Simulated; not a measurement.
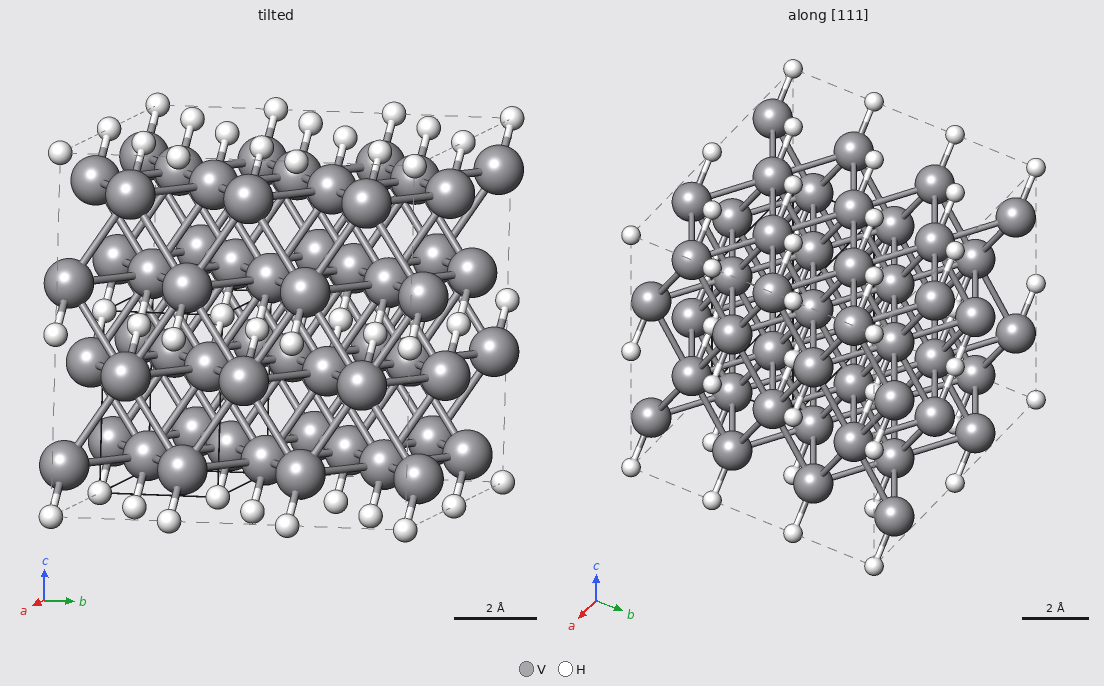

Shown here is a ball-and-stick view of the crystal, taken slightly off an axis and along [111]. The drawing covers 2×3×2 cells, and the solid lines enclose one conventional unit cell. Cell: a = 4.460 Å, b = 3.000 Å, c = 4.460 Å, α = 90.00°, β = 95.50°, γ = 90.00°.

Summary of the structure:

The structure is one of V₂H. Space group C2/m (No. 12), lattice base-centred monoclinic. The cell has 6 atoms, namely 4 V, 2 H.

Starting structure: a structure as deposited in the Crystallography Open Database. Earlier steps of the study may have refined or changed the cell and positions. It went into a calculation with the program.

At this level of theory the cell isn't at rest (force components up to 1.4 eV/Å), so its distances can differ from those at equilibrium, the more so the softer the solid.

Run time: the run behind this (3 atoms in its input) took 27 s (wall time) on 2 threads (processor not recorded). The program was a development build.
